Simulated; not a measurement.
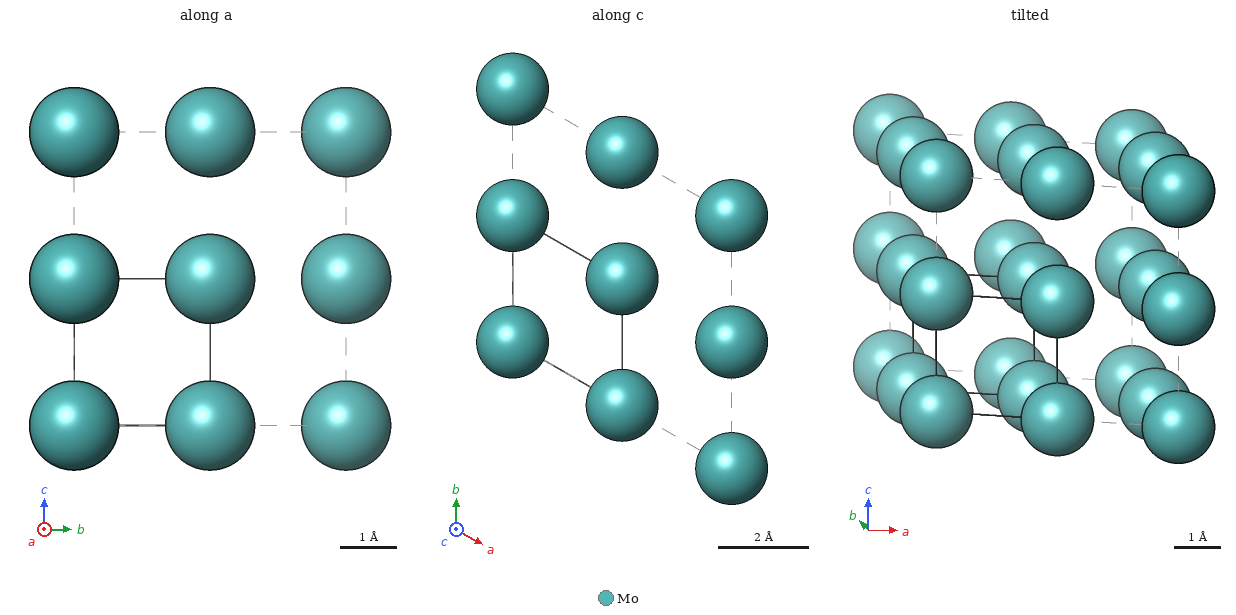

A spheres-only rendering, viewed along the a axis, along the c axis and slightly off an axis. Shown are 2×2×2 repeats of the conventional unit cell, one of them outlined in solid lines. Cell: a = 2.818 Å, b = 2.818 Å, c = 2.632 Å, α = 90.00°, β = 90.00°, γ = 120.00°.

The element is molybdenum. The atoms follow space group P6/mmm (No. 191); the Bravais lattice is primitive hexagonal. It belongs to the family called simple hexagonal. The cell holds one atom. Around each Mo lie eight Mo at about 2.6 to 2.8 Å.

The structure was taken from a structure listed in the Materials Project. The cell was then strained or its atoms displaced on purpose. A calculation with the program used it as input.

At this level of theory the cell isn't at rest (stretched, at -19 GPa), so its distances can differ from those at equilibrium, the more so the softer the solid.

Run time: the PBEsol single point behind this took 1.4 s on one thread of AMD EPYC 9R45 (Zen 5), with a peak memory of 0.4 GiB. The host was shared, so the time is rough. The program was a development build.
